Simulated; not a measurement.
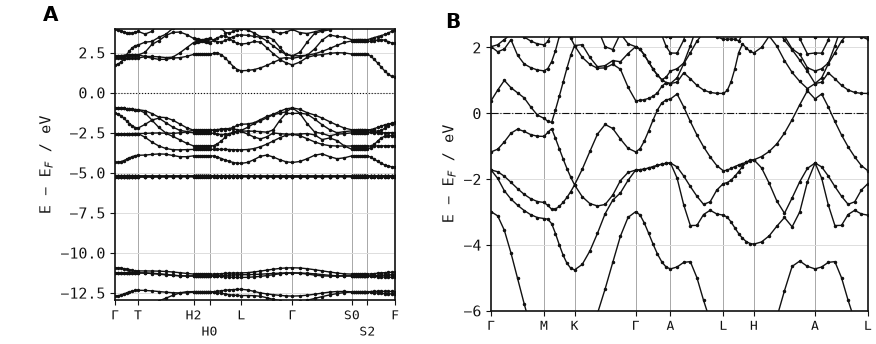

Two computed band structures (energies from the Fermi level, put mid-gap where there is a gap).

**Match each plot to its system.**
1. BaSi₂, space group P-3m1 (No. 164), 3 atoms in the cell; PBE, the program
2. RbLuSe₂, space group R-3m (No. 166), 4 atoms in the cell; PBE, the program

A is 2 (RbLuSe₂: gap 1.9 eV, path Γ–T–H2–H0–L–Γ–S0–S2–F); B is 1 (BaSi₂: metal, path Γ–M–K–Γ–A–L–H–A–L).

Run times: of two timed runs behind this (inputs of 3 to 4 atoms), the shorter took 39 s of wall time and the longer 51 s, on one thread (processor not recorded). The program was a development build.
